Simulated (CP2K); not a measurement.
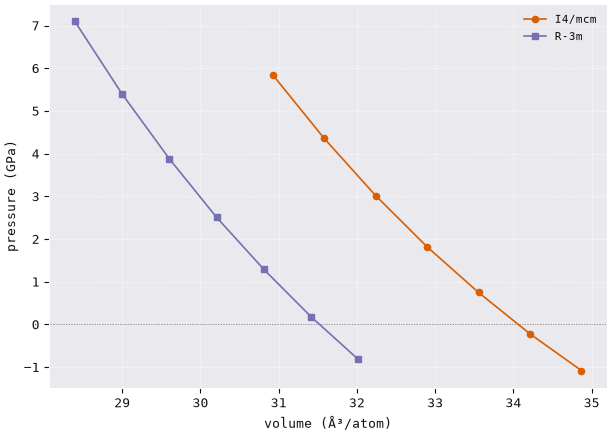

The figure shows the pressure against volume, with one curve for each structure, for Sb.

Calculation (CP2K 2026.2): DFT in Gaussian orbitals with a plane-wave density, no spin polarisation; energies at scaled volumes of the given cell, shape and fractions fixed, counted from the fit's minimum, third-order Birch-Murnaghan fit. Level: PBEsol.

occupations Fermi–Dirac; smearing width 0.05 eV; potentials GTH PBE with UZH TZVP basis; density cutoff 6123 eV.

Settings that differ: I4/mcm: k mesh 7×7×7; R-3m: k mesh 8×8×8.

Q: Order the curves by fitted equilibrium volume, smallest first.

A: R-3m 31.520, I4/mcm 34.057 Å³/atom.

Q: Order the curves by fitted bulk modulus, smallest first.

A: I4/mcm 48.5, R-3m 53.5 GPa.

Q: For I4/mcm: what does the pressure do across the range?

A: It falls from 5.85 GPa at volume 30.92 Å³/atom to −1.08 GPa at 34.87 Å³/atom, and changes sign near 34.06 Å³/atom.

Q: For R-3m: read off the course of the pressure.

A: It falls from 7.10 GPa at volume 28.39 Å³/atom to −0.82 GPa at 32.02 Å³/atom, and changes sign near 31.52 Å³/atom.

Caveats: the atomic fractions, and in a volume scan the shape, are frozen while scaling, which makes layered, chain and framework solids too stiff.

Time and hardware: of two timed runs behind this (PBEsol equation of state; inputs of 2 to 4 atoms), the shorter needed 1.7 min of wall time and the longer 2.7 min, on 1 to 3 threads of Arm Neoverse V2 or Intel Xeon Platinum 8375C (Ice Lake). The hosts were shared with other jobs, which can slow a run.
